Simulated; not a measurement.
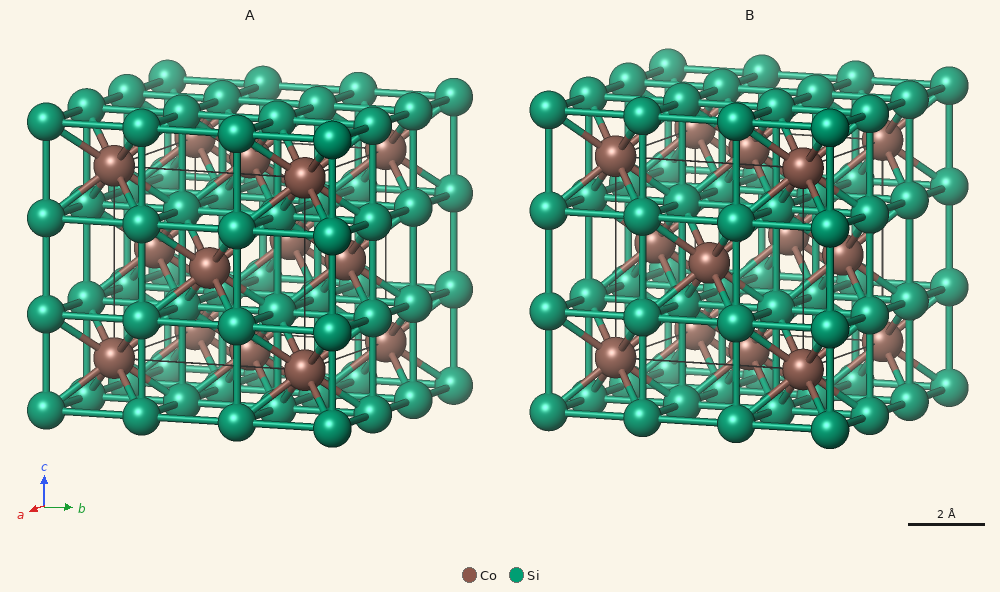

Two geometries of solid CoSi2 (set up in Fm-3m): one is the relaxed structure, the other was perturbed away from it. Style: ball-and-stick. Shown: the conventional cell (2 times the calculation's cell), slightly off an axis. Lengths and directions refer to the drawn axes.

Level of theory: DFT PBE, scalar-relativistic, plane waves, PAW. Settings: plane-wave cutoff 420 eV; k-point mesh 10 × 10 × 8; occupations gaussian; smearing width 0.1 eV; no spin polarisation.

Question: Which is the distorted one, and what does the distortion cost?

Answer: Structure A is the perturbed one. Uniaxial strain along c, −4.5 %, is applied. The a and b axes and the atoms are relaxed. The energy rises by 13.0 meV per atom. The pressure goes from 0.0 to 2.4 GPa. The principal stresses (compression positive) are 7.2 GPa along c and none across it. It is metallic before and after. Cell: a = b 5.360 → 5.453 Å (+1.7 %), c 5.360 → 5.119 Å (−4.5 %). Volume −1.1 %. No atom moves by more than 0.005 Å relative to the cell. Among the bonded contacts that change: Si–Si 2.680 → 2.559 to 2.727 Å, Co–Si 2.321 → 2.314 Å. The space group (tolerance 0.01 Å) goes from Fm-3m (No. 225) to I4/mmm (No. 139).

Wall times with 6 atoms in the input, where recorded: PBE single point, 13 s on one thread of Arm Neoverse V2; PBE cell relaxation, 2.9 min on one thread of Intel Xeon at 2.5 GHz (Skylake/Cascade Lake). This isn't a like-for-like benchmark. The hosts were shared, so the times are rough. The program was a development build.
